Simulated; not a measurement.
Geometry relaxation, with input and output: Ta (part 2 of 2)

Continued. System: Ta (slab, 3 atoms in the cell). Method: DFT PBE, scalar-relativistic, plane waves, PAW, PAW set soft_1, no spin polarisation; cutoff 420 eV, 12×12×1 k-mesh, Gaussian smearing of 0.1 eV. The structure derives from an entry of the Crystallography Open Database. The input holds or restrains some coordinates.

Geometry of the input (Å; fractional positions):
```
2.9862  0.0000  0.0000
-1.4931  2.5861  0.0000
0.0000  0.0000  18.8764
Ta 0.6667  0.3333  0.3708
Ta 0.3333  0.6667  0.5000
Ta 0.0000  0.0000  0.6292
```

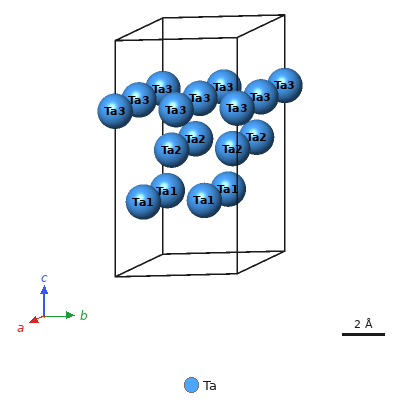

*The geometry at step 2 of the log (spheres-only view of the 2 × 2 repeat of the cell, with the vacuum cut short, seen slightly off an axis; atoms are numbered from 1 in the order of the input).*

### Output, continued
```
SCF iter   1: F=—  HF=-29796.732391 eV  |F-HF|=—  |Δ(HF+E_count)|=         —  Δρ=6.03e-3  dr2=7.20e-1  ethr=1.37e-3  p=0.000 e·Å  D=2.91e-4 V/Å  ΔV_dip=-0.01 eV  dr2_dipole=2.92e-1  V_vac-E_F(+/−)=4.64/4.65 eV  ⟨swp⟩=1.0  Hψ=1767  notcnv=0  defer=1
efield: sawtooth ramp at fractional position 0.9800 (handed on by an earlier solve), width 0.0400; the density the first Hamiltonian is built on has a dipole p = 0.000 e·Å; the dipole correction subtracts the counter field D = 2.91e-4 V/Å, which shifts the + side's vacuum level by -0.01 eV against the − side's; the planar-averaged density in the ramp window peaks in size at 4.0e-6 e/Å³
preconditioner: auto → LDOS  [metal: Δε(μ)=0.042 eV  Ē_g=3.397 eV  σ=0.100 eV  W_gap=0.23  n_scr=12 (ndim 8)  ℏωp=11.9 eV  f_vac=0.517  D(μ)=5.07/eV (n_scr^D=32)  β→1.0]
SCF iter   2: F=—  HF=-29796.719151 eV  |F-HF|=—  |Δ(HF+E_count)|=   1.32e-2  Δρ=1.74e-3  dr2=3.90e-2  ethr=1.37e-3  p=-0.004 e·Å  D=-4.58e-3 V/Å  ΔV_dip=0.09 eV  dr2_dipole=1.23e-2  V_vac-E_F(+/−)=4.75/4.67 eV  ⟨swp⟩=1.7  Hψ=475  notcnv=0  defer=1
SCF iter   3: F=—  HF=-29796.715930 eV  |F-HF|=—  |Δ(HF+E_count)|=   3.22e-3  Δρ=6.95e-4  dr2=4.07e-3  ethr=1.00e-4  p=-0.001 e·Å  D=-1.21e-3 V/Å  ΔV_dip=0.02 eV  dr2_dipole=3.93e-4  V_vac-E_F(+/−)=4.69/4.66 eV  ⟨swp⟩=2.2  Hψ=666  notcnv=0  defer=1
SCF iter   4: F=—  HF=-29796.715518 eV  |F-HF|=—  |Δ(HF+E_count)|=   4.12e-4  Δρ=1.61e-4  dr2=1.55e-4  ethr=1.04e-5  p=-0.001 e·Å  D=-1.34e-3 V/Å  ΔV_dip=0.03 eV  dr2_dipole=7.90e-6  V_vac-E_F(+/−)=4.69/4.66 eV  ⟨swp⟩=2.6  Hψ=730  notcnv=0  defer=1
SCF iter   5: F=—  HF=-29796.715524 eV  |F-HF|=—  |Δ(HF+E_count)|=   6.03e-6  Δρ=5.48e-5  dr2=1.13e-5  ethr=3.98e-7  p=-0.001 e·Å  D=-6.63e-4 V/Å  ΔV_dip=0.01 eV  dr2_dipole=8.50e-7  V_vac-E_F(+/−)=4.68/4.66 eV  ⟨swp⟩=2.1  Hψ=631  notcnv=0  defer=1
SCF iter   6: F=—  HF=-29796.715526 eV  |F-HF|=—  |Δ(HF+E_count)|=   2.07e-6  Δρ=1.92e-5  dr2=1.90e-6  ethr=2.90e-8  p=-0.000 e·Å  D=-2.69e-4 V/Å  ΔV_dip=0.01 eV  dr2_dipole=1.05e-6  V_vac-E_F(+/−)=4.67/4.66 eV  ⟨swp⟩=2.3  Hψ=689  notcnv=0  defer=1
SCF iter   7: F=—  HF=-29796.715526 eV  |F-HF|=—  |Δ(HF+E_count)|=   1.07e-7  Δρ=5.88e-6  dr2=1.11e-7  ethr=4.86e-9  p=-0.000 e·Å  D=-8.16e-5 V/Å  ΔV_dip=0.00 eV  dr2_dipole=1.11e-9  V_vac-E_F(+/−)=4.67/4.66 eV  ⟨swp⟩=2.7  Hψ=765  notcnv=0  defer=1
SCF iter   8: F=-29796.715526 eV  HF=-29796.715526 eV  |F-HF|=4.87e-8  |Δ(HF+E_count)|=   1.35e-7  Δρ=2.03e-6  dr2=4.54e-8  ethr=2.56e-10  p=-0.000 e·Å  D=-3.41e-5 V/Å  ΔV_dip=0.00 eV  dr2_dipole=1.07e-8  V_vac-E_F(+/−)=4.66/4.66 eV  ⟨swp⟩=8.1  Hψ=2094  notcnv=0
SCF 3 converged in 8 iterations: F = -29796.715526 eV  dr2 = 4.54e-8
relax step   3: F+E_penalty+E_count = -29796.71552594 eV  Δ(F+E_penalty+E_count) = -6.021e-3 eV  max|allowed force component| = 1.143e-2 eV/Å  Δτ_max = 0.0688 Å  (8 SCF iters, accepted)
```

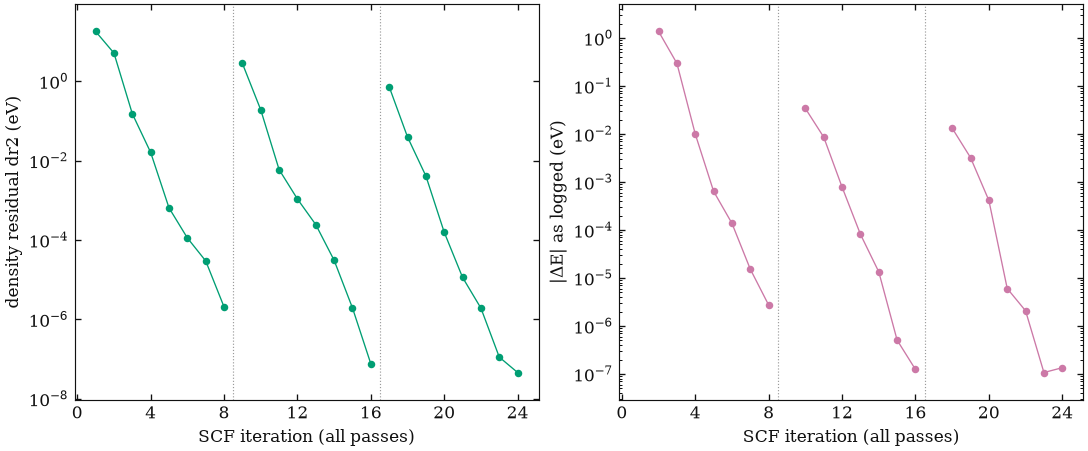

*Convergence of the self-consistent field: density residual dr2 and size of the energy change against the SCF iteration. The dotted lines part the SCF passes of the relaxation: geometry steps, rejected trials and re-solves on a re-selected basis.*

The passes take 8, 8 and 8 iterations.

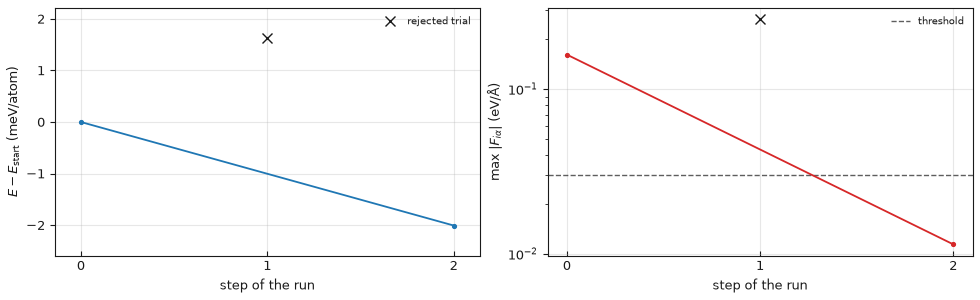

*Progress of the restrained relaxation, step by step (the first geometry is step 0 here and step 1 in the log).*

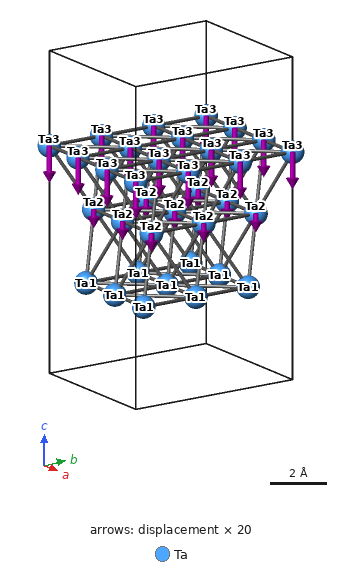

*The starting structure with the displacements as pink arrows, magnified 20 times (ball-and-stick view of the 3 × 3 repeat of the cell, with the vacuum cut short, seen slightly off an axis).*

Over 2 geometry steps the energy falls by 2.0 meV per atom. The largest force component goes from 0.16 to 0.011 eV/Å. The line search rejected the trial step at point 1 (counted from 0) and went back. The largest move is that of Ta3, 0.069 Å. The cell stays as it was. Distances before and after: Ta1–Ta2 2.986 → 2.958 Å. (Atoms are counted from 1 in the order of the input.)

```
SCF converged after 8 iterations
Free energy (F): -29796.715526 eV
Harris-Foulkes:  -29796.715526 eV  (|F-HF|=4.87e-8)
Internal energy: -29796.689273 eV  (E = F + TS)
E sigma→0 (E₀):  -29796.702400 eV
Entropy (-TS):   -0.026253 eV (-8.751 meV/atom)
Fermi energy:    4.273558 eV
Dipole field:    D = -0.000197 V/Å  (p = -0.000159 e·Å, saw-weighted, corrected)
Work function:   Φ+ = 4.6660 eV   Φ− = 4.6623 eV
Levels:          The Fermi level and band energies are counted from a zero that moves with the ramp; work functions are not
--- Per-component energies (eV) ---
  E_band       = -887.851507
  E_kinetic    = 1170.657115
  E_local      = -24032.192241  (includes V_loc(G=0)·N_el)
  E_nonlocal   = -33.132990
  E_hartree    = 11504.619120
  E_xc         = -958.571220
  E_vxc        = -693.954161  (∫ρ·V_xc dr)
  E_paw        = -24913.270611  (= ΣΔE_a)
  E_vpaw       = -308.459317  (= ΣTr[D̂ρ^β])
  E_aug_tail   = 0.000276  (compensation charges beyond the density's cutoff)
  E_efield     = 0.000000  (sawtooth field / dipole correction)
  E_vefield    = -0.000265  (∫n·V_field dr)
  E_ewald      = 7465.201278
  E_smearing   = -0.026253  (= −TS)
  E_closure    = -0.000000  (closes the sum)
  Σ components = -29796.715526   (vs F -29796.715526, Δ=0.00e0)
--- Forces (eV/Å), atoms counted from 1 ---
  atom   1  Ta     0.00000000    -0.00000000     0.00813730
  atom   2  Ta     0.00000000     0.00000000     0.00337143
  atom   3  Ta     0.00000000     0.00000000    -0.01142573
  max |Σ_I F_I| component: 8.30e-5 eV/Å
--- Band table (eV; the first three rows and the last of 19) ---
  k-point 0: bands = ["-63.5270", "-63.5109", "-63.4367", "-30.4284", "-30.1081", "-29.6556", "-29.5961", "-29.5961", "-29.5395", "-29.5395", "-29.4892", "-29.4892", "-3.2697", "-1.6164", "-0.5762", "3.6257", "4.0304", "4.2879", "4.5696", "4.5696", "4.8336", "4.8759", "4.8759", "5.1157"]
  k-point 1: bands = ["-63.5224", "-63.5071", "-63.4337", "-30.4117", "-30.1072", "-29.6829", "-29.6432", "-29.6118", "-29.5707", "-29.5518", "-29.5399", "-29.4982", "-3.0299", "-1.3764", "-0.3211", "3.5084", "3.8870", "4.1724", "4.3198", "4.7459", "4.7820", "4.8295", "4.9977", "5.0240"]
  k-point 2: bands = ["-63.5097", "-63.4966", "-63.4254", "-30.3660", "-30.1130", "-29.8036", "-29.7592", "-29.6761", "-29.6536", "-29.6103", "-29.5853", "-29.5236", "-2.3619", "-0.7320", "0.3632", "3.0878", "3.3660", "3.6476", "4.2271", "4.3044", "4.7714", "5.1476", "5.3381", "5.3867"]
  k-point 18: bands = ["-63.4465", "-63.4464", "-63.3877", "-30.2293", "-30.2292", "-30.2130", "-30.0750", "-30.0542", "-30.0541", "-29.8542", "-29.8541", "-29.7162", "1.7432", "1.8109", "1.8121", "2.4920", "2.4926", "3.6832", "4.0495", "4.0496", "4.0927", "4.1897", "6.5958", "6.5968"]
--- Relaxed structure (3 steps of the walk, 2 accepted, 0 SCFs on fresh bases) ---
  F+E_penalty+E_count = -29796.71552594 eV   max|allowed force component| = 1.143e-2 eV/Å
  atoms:
    - { symbol: Ta, position: [0.6666666666666665, 0.33333333333333326, 0.370833184] }
    - { symbol: Ta, position: [0.33333333333333326, 0.6666666666666665, 0.4981620205745305] }
    - { symbol: Ta, position: [-1.7060055726344012e-18, -1.1915542030290502e-33, 0.6255204684706289] }
```

### Trajectory as extended XYZ (Å, eV, eV/Å), 3 frames, from step=1 to step=3
```
3
Lattice="2.9862 0.0000 0.0000 -1.4931 2.5861 0.0000 0.0000 0.0000 18.8764" Properties=species:S:1:pos:R:3:forces:R:3 step=1 energy=-29796.70950
Ta    1.4931    0.8620    7.0000    0.0000   0.0000   0.1624
Ta    0.0000    1.7241    9.4382    0.0000   0.0000  -0.0002
Ta    0.0000    0.0000   11.8764    0.0000   0.0000  -0.1619
3
Lattice="2.9862 0.0000 0.0000 -1.4931 2.5861 0.0000 0.0000 0.0000 18.8764" Properties=species:S:1:pos:R:3:forces:R:3 step=2 energy=-29796.70459 accepted=F
Ta    1.4931    0.8620    7.0000    0.0000   0.0000  -0.2379
Ta    0.0000    1.7241    9.3586    0.0000   0.0000  -0.0292
Ta    0.0000    0.0000   11.7127    0.0000   0.0000   0.2671
3
Lattice="2.9862 0.0000 0.0000 -1.4931 2.5861 0.0000 0.0000 0.0000 18.8764" Properties=species:S:1:pos:R:3:forces:R:3 step=3 energy=-29796.71553
Ta    1.4931    0.8620    7.0000    0.0000   0.0000   0.0081
Ta    0.0000    1.7241    9.4035    0.0000   0.0000   0.0034
Ta    0.0000    0.0000   11.8076    0.0000   0.0000  -0.0114
```

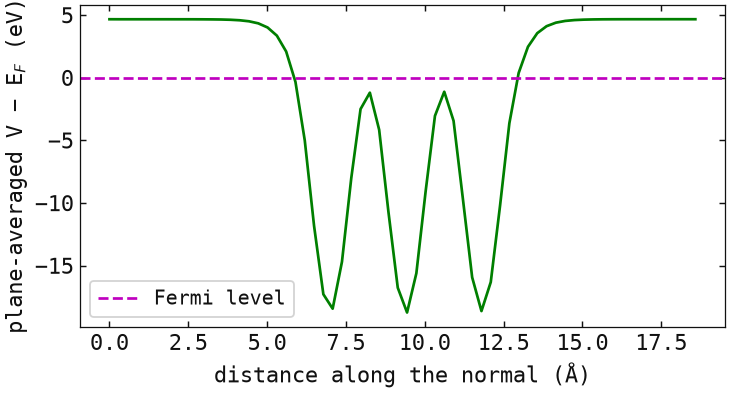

*Plane average of the electrostatic potential energy of an electron across the cell, from the Fermi level.*

The vacuum level lies 4.67 eV above the Fermi level.

Time and hardware: a run of the PBE relaxation behind this (3 atoms in its input) took 18 s of wall time on one thread of Intel Xeon Platinum 8259CL (Skylake/Cascade Lake), with a peak memory of 0.42 GiB. The command was `dft run input.yaml --threads 1 --pin off --max-ram 3072MiB --backend cpu --events-out ev --progress --plain --runs-dir out`. The host was shared, and the program was a development build.
